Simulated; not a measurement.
# GaSb: a failed or faulty run and its cure

System: GaSb (Immm, 2 atoms in the cell).
Method of the first run: DFT, PBE, plane waves, PAW, PAW set soft_1, no spin polarisation.

The structure derives from a Materials Project entry. Some settings of this run were made unusual or wrong on purpose. Text and figures count atoms from 1; the logs count them from 0 in places.

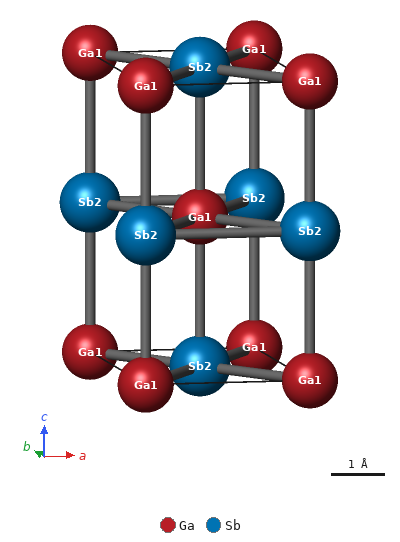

Fig. 1: The input geometry (ball-and-stick view of the cell 2 times as large as that of the calculation, set on its symmetry axes, seen slightly off an axis; atoms are numbered from 1 in the order of the input). An atom can appear more than once, as a periodic image.

## Input, the first run
```yaml
crystal:
  lattice:
    - [-1.6058087246, 2.5947686715, 2.8829486782]
    - [1.6058087246, -2.5947686715, 2.8829486782]
    - [1.6058087246, 2.5947686715, -2.8829486782]
  atoms:
    - { symbol: Ga, position: [0.0, 0.0, 0.0] }
    - { symbol: Sb, position: [0.5, 0.5, 0.0] }
basis:
  ecutwfc: 420
kpoints:
  mp_grid: { grid: [16, 16, 16] }
hamiltonian:
  xc: pbe
  pseudopotentials: { kind: paw, paw: { folder: soft_1 } }
scf:
  occupations: { method: fixed }
  max_iter: 80
output:
  forces: true
  eigenvalues: true
  stress: true
```

Command:
```bash
dft run input.yaml --threads 2 --pin off --max-ram 4096MiB --backend cpu --events-out ev --progress --plain --runs-dir out
```

Hardware: 2 threads of Arm Neoverse V1, 24 GiB of memory available, shared host.

## Output, shortened to warnings, some set-up lines, iterations and results (the first run)
```
Basis set: ecut = 420 eV, 929 PW (Γ), exchange–correlation on 60×60×60 points (8 copies of the dense FFT grid, shifted against one another)
Symmetry: 8 space group operations
k-points: 621 of 4096
Initial density: superposition of atomic densities (chi_scale 0.1, normalization cell, long waves kept (reshape's long-wave potential 0.00 eV rms))
[...]
SCF iter   1: F=—  HF=-10266.801593 eV  |F-HF|=—  |Δ(HF+E_count)|=         —  Δρ=2.27e-2  dr2=1.97e-1  ethr=3.10e-3  ⟨swp⟩=5.0  Hψ=48305  notcnv=0  defer=1147
SCF iter   2: F=—  HF=-10266.754662 eV  |F-HF|=—  |Δ(HF+E_count)|=   4.69e-2  Δρ=9.56e-3  dr2=2.64e-2  ethr=7.02e-4  ⟨swp⟩=3.8  Hψ=26048  notcnv=0  defer=1238
SCF iter   3: F=—  HF=-10266.750774 eV  |F-HF|=—  |Δ(HF+E_count)|=   3.89e-3  Δρ=5.30e-3  dr2=6.71e-3  ethr=9.42e-5  ⟨swp⟩=2.6  Hψ=18403  notcnv=0  defer=1237
SCF iter   4: F=—  HF=-10266.750165 eV  |F-HF|=—  |Δ(HF+E_count)|=   6.09e-4  Δρ=6.86e-4  dr2=1.66e-4  ethr=2.40e-5  ⟨swp⟩=2.1  Hψ=18066  notcnv=0  defer=1241
SCF iter   5: F=—  HF=-10266.750059 eV  |F-HF|=—  |Δ(HF+E_count)|=   1.06e-4  Δρ=1.85e-4  dr2=1.49e-5  ethr=5.92e-7  ⟨swp⟩=2.0  Hψ=17968  notcnv=0  defer=1242
SCF iter   6: F=—  HF=-10266.750064 eV  |F-HF|=—  |Δ(HF+E_count)|=   5.11e-6  Δρ=3.42e-5  dr2=3.84e-7  ethr=5.33e-8  ⟨swp⟩=2.8  Hψ=18834  notcnv=0  defer=81
SCF iter   7: F=-10266.750064 eV  HF=-10266.750064 eV  |F-HF|=1.46e-9  |Δ(HF+E_count)|=   2.02e-7  Δρ=2.82e-6  dr2=2.31e-9  ethr=3.57e-10  ⟨swp⟩=7.6  Hψ=58782  notcnv=0
SCF 1 converged in 7 iterations: F = -10266.750064 eV  dr2 = 2.31e-9
SCF converged after 7 iterations
Free energy (F): -10266.750064 eV
Harris-Foulkes:  -10266.750064 eV  (|F-HF|=1.46e-9)
Internal energy: -10266.750064 eV  (E = F + TS)
E sigma→0 (E₀):  -10266.750064 eV
Fermi energy:    12.565067 eV
--- Per-component energies (eV) ---
  E_band       = -190.646337
  E_kinetic    = 274.153548
  E_local      = -2816.478981  (includes V_loc(G=0)·N_el)
  E_nonlocal   = 292.572072
  E_hartree    = 1479.300024
  E_xc         = -162.532862
  E_vxc        = -146.992801  (∫ρ·V_xc dr)
  E_paw        = -6528.824754  (= ΣΔE_a)
  E_vpaw       = -752.497923  (= ΣTr[D̂ρ^β])
  E_aug_tail   = -0.000065  (compensation charges beyond the density's cutoff)
  E_ewald      = -2804.939046
  E_smearing   = -0.000000  (= −TS)
  E_closure    = 0.000000  (closes the sum)
  Σ components = -10266.750064   (vs F -10266.750064, Δ=0.00e0)
--- Forces (eV/Å), atoms counted from 1 ---
  atom   1  Ga     0.00000000     0.00000000    -0.00000000
  atom   2  Sb     0.00000000     0.00000000     0.00000000
  max |Σ_I F_I| component: 3.94e-31 eV/Å
--- Stress (GPa, compression-positive) ---
       -0.826329       0.000000       0.000000
        0.000000       7.038449       0.000000
        0.000000       0.000000       4.586717
  P = ⅓ Tr σ = 3.5996 GPa (35.996 kbar)
```

What went wrong, and how is the input to be mended?

The input was spoiled on purpose: fixed occupations whatever the gap (`scf.occupations`). Fixed occupations are valid only where a gap stays open. The run converged all the same; its numbers are those of the faulty input and shouldn't be used. Warnings of the run: filled and empty bands overlap.

A run of the same system that converges differs from this input as follows (lines with − go, lines with + come):
```diff
-  occupations: { method: fixed }
-  max_iter: 80
+  occupations: { method: gaussian, width: 0.15 }
```

## Output, shortened to warnings, some set-up lines, iterations and results (the second run)
```
Basis set: ecut = 420 eV, 929 PW (Γ), exchange–correlation on 60×60×60 points (8 copies of the dense FFT grid, shifted against one another)
Symmetry: 8 space group operations
k-points: 621 of 4096
Initial density: superposition of atomic densities (chi_scale 0.1, normalization cell, long waves kept (reshape's long-wave potential 0.00 eV rms))
[...]
SCF iter   1: F=—  HF=-10267.603241 eV  |F-HF|=—  |Δ(HF+E_count)|=         —  Δρ=2.35e-2  dr2=2.40e-1  ethr=3.10e-3  ⟨swp⟩=5.7  Hψ=55061  notcnv=0
SCF iter   2: F=—  HF=-10267.559902 eV  |F-HF|=—  |Δ(HF+E_count)|=   4.33e-2  Δρ=1.37e-2  dr2=8.72e-2  ethr=8.58e-4  ⟨swp⟩=1.9  Hψ=17142  notcnv=0  defer=19
SCF iter   3: F=—  HF=-10267.539169 eV  |F-HF|=—  |Δ(HF+E_count)|=   2.07e-2  Δρ=2.44e-3  dr2=2.77e-3  ethr=3.11e-4  ⟨swp⟩=2.9  Hψ=21613  notcnv=0  defer=19
SCF iter   4: F=—  HF=-10267.537748 eV  |F-HF|=—  |Δ(HF+E_count)|=   1.42e-3  Δρ=1.26e-3  dr2=4.45e-4  ethr=9.88e-6  ⟨swp⟩=2.0  Hψ=16698  notcnv=0  defer=20
SCF iter   5: F=—  HF=-10267.537748 eV  |F-HF|=—  |Δ(HF+E_count)|=   5.90e-7  Δρ=4.28e-4  dr2=6.71e-5  ethr=1.59e-6  ⟨swp⟩=2.0  Hψ=14883  notcnv=0  defer=21
SCF iter   6: F=—  HF=-10267.537764 eV  |F-HF|=—  |Δ(HF+E_count)|=   1.54e-5  Δρ=9.14e-5  dr2=4.70e-6  ethr=2.39e-7  ⟨swp⟩=2.0  Hψ=12622  notcnv=0  defer=65
SCF iter   7: F=—  HF=-10267.537765 eV  |F-HF|=—  |Δ(HF+E_count)|=   1.65e-6  Δρ=2.33e-5  dr2=3.47e-7  ethr=1.68e-8  ⟨swp⟩=2.0  Hψ=16698  notcnv=0  defer=65
SCF iter   8: F=-10267.537765 eV  HF=-10267.537765 eV  |F-HF|=3.13e-9  |Δ(HF+E_count)|=   1.18e-7  Δρ=5.69e-6  dr2=1.92e-8  ethr=3.57e-10  ⟨swp⟩=6.7  Hψ=52850  notcnv=0
SCF 1 converged in 8 iterations: F = -10267.537765 eV  dr2 = 1.92e-8
SCF converged after 8 iterations
Free energy (F): -10267.537765 eV
Harris-Foulkes:  -10267.537765 eV  (|F-HF|=3.13e-9)
Internal energy: -10267.527925 eV  (E = F + TS)
E sigma→0 (E₀):  -10267.532845 eV
Entropy (-TS):   -0.009840 eV (-4.920 meV/atom)
Fermi energy:    10.140613 eV
--- Per-component energies (eV) ---
  E_band       = -192.618268
  E_kinetic    = 272.978062
  E_local      = -2815.104895  (includes V_loc(G=0)·N_el)
  E_nonlocal   = 292.662544
  E_hartree    = 1478.375160
  E_xc         = -162.241859
  E_vxc        = -146.653011  (∫ρ·V_xc dr)
  E_paw        = -6529.257826  (= ΣΔE_a)
  E_vpaw       = -753.246287  (= ΣTr[D̂ρ^β])
  E_aug_tail   = -0.000065  (compensation charges beyond the density's cutoff)
  E_ewald      = -2804.939046
  E_smearing   = -0.009840  (= −TS)
  E_closure    = -0.000000  (closes the sum)
  Σ components = -10267.537765   (vs F -10267.537765, Δ=0.00e0)
--- Forces (eV/Å), atoms counted from 1 ---
  atom   1  Ga     0.00000000     0.00000000     0.00000000
  atom   2  Sb     0.00000000     0.00000000     0.00000000
  max |Σ_I F_I| component: 1.26e-29 eV/Å
--- Stress (GPa, compression-positive) ---
        0.023401       0.000000       0.000000
        0.000000       0.032694       0.000000
        0.000000       0.000000      -0.030948
  P = ⅓ Tr σ = 0.0084 GPa (0.084 kbar)
```

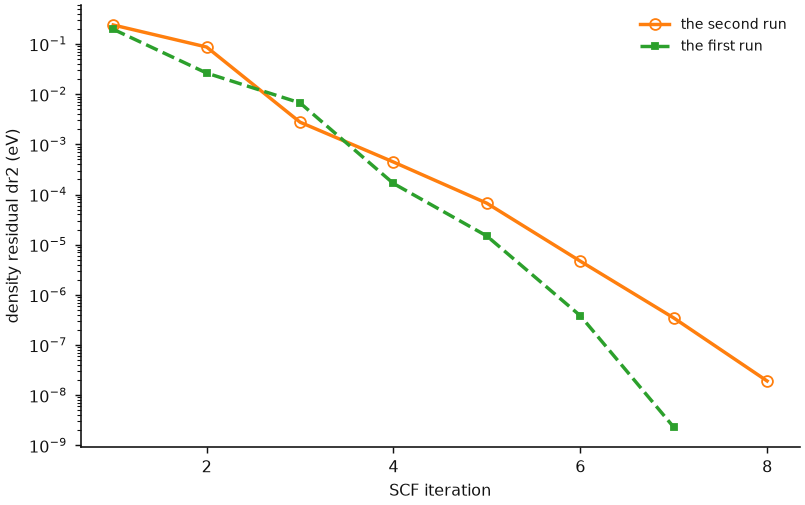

Fig. 2: Convergence of the two runs: density residual dr2 against the SCF iteration. The second run takes 8 iterations in all, and the first run takes 7.

## The two runs side by side

```csv
quantity,the first run,the second run
outcome,converged,converged
free energy per atom (eV),−5133.3750,−5133.7689
"energy per atom, smearing taken to zero (eV)",−5133.3750,−5133.7664
gap on the mesh (eV),0.00,0.00
pressure (GPa),3.60,0.01
largest force (eV/Å),0.000,0.000
SCF iterations,7,8
irreducible k-points,621,621
plane waves at Γ,929,929
wall time (shared host),18 s,16 s
```

The total energy of the second run is 391.4 meV per atom lower, which measures the change of settings and not a stability. The pressure goes from 3.60 to 0.01 GPa. The SCF takes 8 iterations against 7.
